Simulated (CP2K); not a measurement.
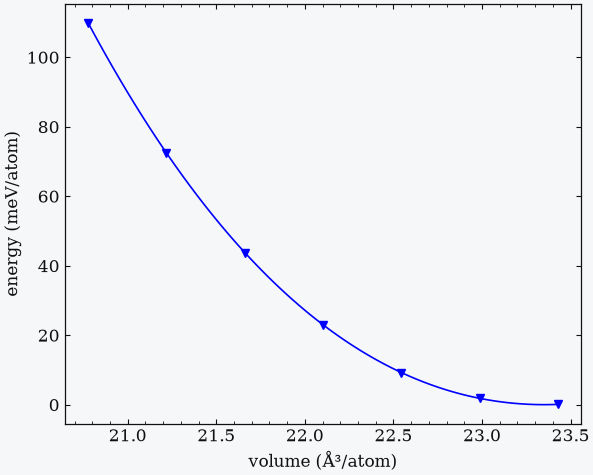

Plotted: energy against volume.

Computed with CP2K 2026.2: DFT in Gaussian orbitals with a plane-wave density, no spin polarisation; energies at scaled volumes of the given cell, shape and fractions fixed, counted from the fit's minimum, third-order Birch-Murnaghan fit. Level: PBEsol.

Q: For which of these solids was it computed?
A. GePd, Pm-3m (No. 221)
B. Si₂Mo, I4/mmm (No. 139)
C. Sn₂Pt, Fm-3m (No. 225)

A: C, Sn₂Pt: energy from 0 meV/atom to 110 meV/atom, V0 23.35 Å³/atom, B0 99.5 GPa. The others give: Si₂Mo, energy from 0.00 meV/atom to 36.08 meV/atom, V0 13.41 Å³/atom, B0 219 GPa; GePd, energy from 0.03 meV/atom to 36.39 meV/atom, V0 15.66 Å³/atom, B0 137 GPa.

For Si₂Mo, limits of the calculation: the atomic fractions, and in a volume scan the shape, are frozen while scaling, which makes layered, chain and framework solids too stiff.

For Sn₂Pt, limits of the calculation: the fit and the printed pressures may not fully agree, or the minimum may lie near the end of the range; spin-orbit coupling left out, heavy elements.

Cost: 3 timed runs behind this (PBEsol equation of state; inputs of 2 to 3 atoms) took 3.5 to 41 min of wall time each, on one thread of Arm Neoverse V1 or Intel Xeon Platinum 8259CL (Skylake/Cascade Lake). The hosts were shared with other jobs, which can slow a run.
